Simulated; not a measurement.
## Geometry relaxation of KTaO₃ (part 2 of 2)

KTaO₃ (Pm-3m, 5 atoms in the cell); DFT, r2SCAN+rVV10, plane waves, PAW, no spin polarisation; cutoff 500 eV, 6×6×6 k-mesh, Fermi–Dirac smearing of 0.03 eV. The structure derives from a Materials Project entry. The geometry comes from this level: PBEsol.

Geometry of the input (Å; fractional positions):
```
3.9856  0.0000  0.0000
0.0000  3.9856  0.0000
0.0000  0.0000  3.9856
K  0.5000  0.5000  0.5000
Ta 0.0000  0.0000  0.0000
O  0.0000  0.5000  0.0000
O  0.0000  0.0000  0.5000
O  0.5000  0.0000  0.0000
```

Output, continued:
```
--- Per-component energies (eV) ---
  E_band       = -286.088067
  E_kinetic    = 1149.494408
  E_local      = -2214.234568  (includes V_loc(G=0)·N_el)
  E_nonlocal   = 168.573360
  E_hartree    = 775.081036
  E_xc         = -555.660105
  E_vxc        = -725.814147  (∫ρ·V_xc dr)
  E_paw        = -9690.895822  (= ΣΔE_a)
  E_vpaw       = -256.509268  (= ΣTr[D̂ρ^β])
  E_aug_tail   = 0.002327  (compensation charges beyond the density's cutoff)
  E_vtau       = 42.237696  (kinetic-family band-sum trace: ∫τ·v_τ [+ j·A + Jᵃ·Aᵃ] dr)
  E_ewald      = -2826.402345
  E_core_change = -1.048288  (= ΣΔE_core)
  E_smearing   = -0.000000  (= −TS)
  E_closure    = 0.000000  (closes the sum)
  Σ components = -13195.089995   (vs F -13195.089995, Δ=0.00e0)
--- Forces (eV/Å), atoms counted from 1 ---
  atom   1  K      0.00000000    -0.00000000     0.00000000
  atom   2  Ta     0.00000000    -0.00000000    -0.00000000
  atom   3  O     -0.00000000    -0.00000000    -0.00000000
  atom   4  O     -0.00000000     0.00000000     0.00000000
  atom   5  O     -0.00000000     0.00000000     0.00000000
  max |Σ_I F_I| component: 8.10e-29 eV/Å
--- Stress (GPa, compression-positive) ---
        0.000108      -0.000000       0.000000
       -0.000000       0.000108       0.000000
        0.000000       0.000000       0.000108
  P = ⅓ Tr σ = 0.0001 GPa (0.001 kbar)
--- Band table (eV; the first three rows and the last of 20) ---
  k-point 0: bands = ["-60.8143", "-26.6349", "-26.6349", "-26.6349", "-19.8629", "-10.0859", "-9.4231", "-9.4231", "-2.6585", "-2.6585", "-2.6585", "5.9734", "5.9734", "5.9734", "7.3591", "7.3591", "7.3591", "7.8209", "7.8209", "7.8209", "11.0893", "11.0893", "11.0893", "15.7037", "15.7037"]
  k-point 1: bands = ["-60.8142", "-26.6610", "-26.6339", "-26.6339", "-19.8556", "-10.0168", "-9.4177", "-9.2583", "-2.6481", "-2.6481", "-2.6241", "5.2841", "5.9459", "5.9459", "6.9828", "6.9828", "7.1438", "7.2366", "7.7061", "7.7061", "11.1272", "11.8696", "11.8696", "15.7146", "16.2153"]
  k-point 2: bands = ["-60.8139", "-26.7125", "-26.6320", "-26.6320", "-19.8412", "-9.9817", "-9.4065", "-8.7700", "-2.6273", "-2.6273", "-2.5544", "3.6810", "5.8986", "5.8986", "6.3583", "6.3583", "6.5024", "7.0068", "7.6173", "7.6173", "11.2053", "13.2536", "13.2536", "15.7309", "17.1216"]
  k-point 19: bands = ["-60.8128", "-26.7285", "-26.7285", "-26.7285", "-19.8037", "-8.4456", "-8.4456", "-8.4456", "-2.9241", "-2.9241", "-2.9241", "2.8880", "2.8958", "2.8958", "4.4965", "4.4965", "4.4965", "8.4582", "8.4582", "8.4582", "15.4437", "15.4437", "15.4437", "18.1049", "18.1049"]
--- Relaxed structure (3 steps of the walk, 3 accepted, 1 SCFs on fresh bases) ---
  F+E_penalty+E_count = -13195.08999519 eV   max|allowed force component| = 4.612e-29 eV/Å   (the final SCF, on the basis selected at the relaxed cell)
  cell:  # Å, volume = 63.0996 Å³
    - [3.9811528964180076, 6.419766481290786e-35, 6.419766481290786e-35]
    - [0.0, 3.9811528964180076, 3.209883240645393e-35]
    - [9.62964972193618e-35, 3.209883240645393e-35, 3.9811528964180076]
  atoms:
    - { symbol: K, position: [0.5000000000000001, 0.5000000000000001, 0.5000000000000001] }
    - { symbol: Ta, position: [-1.0067098645292036e-34, 4.791938955143751e-35, 9.261730753640067e-36] }
    - { symbol: O, position: [4.0268394580260026e-36, 0.5000000000000001, 9.261730753638236e-36] }
    - { symbol: O, position: [-1.2080518374407988e-35, 2.375835280285337e-35, 0.5000000000000001] }
    - { symbol: O, position: [0.5000000000000001, 2.778519226096049e-35, 5.234891295532029e-36] }
```

File rho_z.tsv:
```
# z_ang	rho[e/angstrom^3]
# format = dft-planar-average/11
# lattice	3.981152896	0.000000000	0.000000000
# lattice	0.000000000	3.981152896	0.000000000
# lattice	0.000000000	0.000000000	3.981152896
# sites	5
# site	19	1.990576448	1.990576448	1.990576448
# site	73	-0.000000000	0.000000000	0.000000000
# site	8	0.000000000	1.990576448	0.000000000
# site	8	0.000000000	0.000000000	1.990576448
# site	8	1.990576448	0.000000000	0.000000000
0.000000	1.442663e0
0.110588	1.397456e0
0.221175	1.265164e0
0.331763	1.062801e0
0.442350	8.269754e-1
0.552938	6.025442e-1
0.663525	4.215080e-1
0.774113	2.940308e-1
0.884701	2.183083e-1
0.995288	1.880422e-1
1.105876	1.946365e-1
1.216463	2.332995e-1
1.327051	3.035647e-1
1.437639	4.049207e-1
1.548226	5.311667e-1
1.658814	6.646434e-1
1.769401	7.805168e-1
1.879989	8.575287e-1
1.990576	8.841897e-1
2.101164	8.575287e-1
2.211752	7.805168e-1
2.322339	6.646434e-1
2.432927	5.311667e-1
2.543514	4.049207e-1
2.654102	3.035647e-1
2.764690	2.332995e-1
2.875277	1.946365e-1
2.985865	1.880422e-1
3.096452	2.183083e-1
3.207040	2.940308e-1
3.317627	4.215080e-1
3.428215	6.025442e-1
3.538803	8.269754e-1
3.649390	1.062801e0
3.759978	1.265164e0
3.870565	1.397456e0
```

File v_z.tsv:
```
# z_ang	v_es[eV]	v_tot[eV]
# format = dft-planar-average/11
# xc	r2scan
# density_cutoff_ev	2500
# datasets	K=:simpson_from_first_knot:soft:shift=0	Ta=:simpson_from_first_knot:soft:shift=0	O=:simpson_from_first_knot:soft:shift=0
# lattice	3.981152896	0.000000000	0.000000000
# lattice	0.000000000	3.981152896	0.000000000
# lattice	0.000000000	0.000000000	3.981152896
# sites	5
# site	19	1.990576448	1.990576448	1.990576448
# site	73	-0.000000000	0.000000000	0.000000000
# site	8	0.000000000	1.990576448	0.000000000
# site	8	0.000000000	0.000000000	1.990576448
# site	8	1.990576448	0.000000000	0.000000000
0.000000	-5.429146e0	-2.128253e1
0.110588	-4.914166e0	-2.066651e1
0.221175	-3.444538e0	-1.883657e1
0.331763	-1.270395e0	-1.596157e1
0.442350	1.324612e0	-1.229725e1
0.552938	4.107841e0	-8.244041e0
0.663525	6.635376e0	-4.370479e0
0.774113	8.330175e0	-1.408116e0
0.884701	9.386749e0	5.083994e-1
0.995288	1.013394e1	1.693226e0
1.105876	1.042936e1	2.012371e0
1.216463	1.025773e1	1.410497e0
1.327051	9.495118e0	-6.005004e-2
1.437639	8.158181e0	-2.186083e0
1.548226	6.639169e0	-4.469561e0
1.658814	5.237534e0	-6.551911e0
1.769401	4.089131e0	-8.180104e0
1.879989	3.330953e0	-9.184058e0
1.990576	3.067077e0	-9.523800e0
2.101164	3.330953e0	-9.184058e0
2.211752	4.089131e0	-8.180104e0
2.322339	5.237534e0	-6.551911e0
2.432927	6.639169e0	-4.469561e0
2.543514	8.158181e0	-2.186083e0
2.654102	9.495118e0	-6.005004e-2
2.764690	1.025773e1	1.410497e0
2.875277	1.042936e1	2.012371e0
2.985865	1.013394e1	1.693226e0
3.096452	9.386749e0	5.083994e-1
3.207040	8.330175e0	-1.408116e0
3.317627	6.635376e0	-4.370479e0
3.428215	4.107841e0	-8.244041e0
3.538803	1.324612e0	-1.229725e1
3.649390	-1.270395e0	-1.596157e1
3.759978	-3.444538e0	-1.883657e1
3.870565	-4.914166e0	-2.066651e1
```

Trajectory as extended XYZ (Å, eV, eV/Å), 4 frames, from step=1 to step=4:
```
5
Lattice="3.9856 0.0000 0.0000 0.0000 3.9856 0.0000 0.0000 0.0000 3.9856" Properties=species:S:1:pos:R:3:forces:R:3 step=1 energy=-13195.08951 pressure_GPa=-0.71
K     1.9928    1.9928    1.9928    0.0000   0.0000   0.0000
Ta    0.0000    0.0000    0.0000    0.0000   0.0000   0.0000
O     0.0000    1.9928    0.0000    0.0000   0.0000   0.0000
O     0.0000    0.0000    1.9928    0.0000   0.0000   0.0000
O     1.9928    0.0000    0.0000    0.0000   0.0000   0.0000
5
Lattice="3.9800 0.0000 0.0000 0.0000 3.9800 0.0000 0.0000 0.0000 3.9800" Properties=species:S:1:pos:R:3:forces:R:3 step=2 energy=-13195.09007 pressure_GPa=0.18
K     1.9900    1.9900    1.9900    0.0000   0.0000   0.0000
Ta    0.0000    0.0000    0.0000    0.0000   0.0000   0.0000
O     0.0000    1.9900    0.0000    0.0000   0.0000   0.0000
O     0.0000    0.0000    1.9900    0.0000   0.0000   0.0000
O     1.9900    0.0000    0.0000    0.0000   0.0000   0.0000
5
Lattice="3.9812 0.0000 0.0000 0.0000 3.9812 0.0000 0.0000 0.0000 3.9812" Properties=species:S:1:pos:R:3:forces:R:3 step=3 energy=-13195.09008 pressure_GPa=-0.00
K     1.9906    1.9906    1.9906    0.0000   0.0000   0.0000
Ta    0.0000    0.0000    0.0000    0.0000   0.0000   0.0000
O     0.0000    1.9906    0.0000    0.0000   0.0000   0.0000
O     0.0000    0.0000    1.9906    0.0000   0.0000   0.0000
O     1.9906    0.0000    0.0000    0.0000   0.0000   0.0000
5
Lattice="3.9812 0.0000 0.0000 0.0000 3.9812 0.0000 0.0000 0.0000 3.9812" Properties=species:S:1:pos:R:3:forces:R:3 step=4 energy=-13195.09000 pressure_GPa=0.00
K     1.9906    1.9906    1.9906    0.0000   0.0000   0.0000
Ta    0.0000    0.0000    0.0000    0.0000   0.0000   0.0000
O     0.0000    1.9906    0.0000    0.0000   0.0000   0.0000
O     0.0000    0.0000    1.9906    0.0000   0.0000   0.0000
O     1.9906    0.0000    0.0000    0.0000   0.0000   0.0000
```

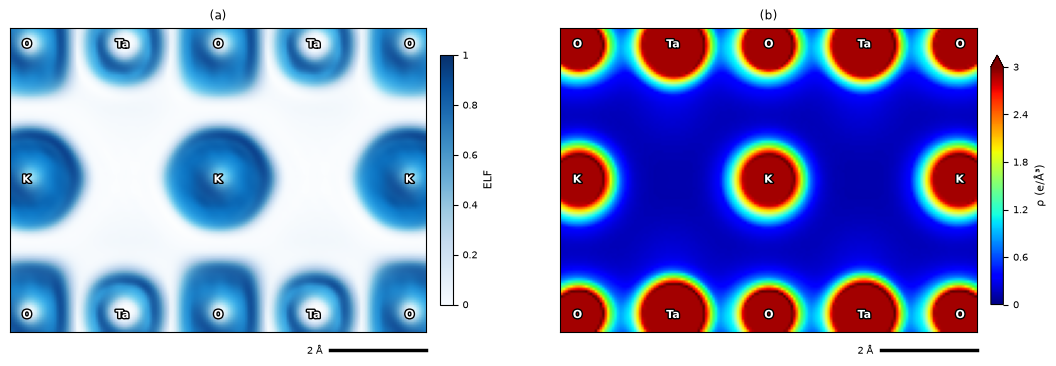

*(a) ELF; (b) valence electron density on the (011̄) plane of the conventional cell.*

The section cuts through K, Ta and O sites. Ta–O (1.99 Å): the density is about 0.87 e/Å³ at the midpoint; the ELF peaks at about 0.80 in the valence shell of O, 0.6 Å from its nucleus, and drops to about 0.20 between the two atoms. K–O (2.82 Å): ρ is about 0.1 e/Å³ halfway; the ELF is about 0.05 at the midpoint, which marks a largely ionic contact. Away from the nuclei the density in this plane falls to 0.02 e/Å³ at its lowest. The strong features right at K and Ta lie inside the PAW spheres (semicore, d or f shells) and say nothing about bonding. The fields are those of the smooth PAW valence density.

Cost: the r2SCAN+rVV10 relaxation behind this (5 atoms in its input) took 7.5 s on 2 threads of AMD EPYC 9R45 (Zen 5), with a peak memory of 0.65 GiB. Command: `dft run input.yaml --threads 2 --pin off --max-ram 2211MiB --backend cpu --events-out ev --progress --plain --runs-dir out`. The host was shared, so the time is rough. The program was a development build.
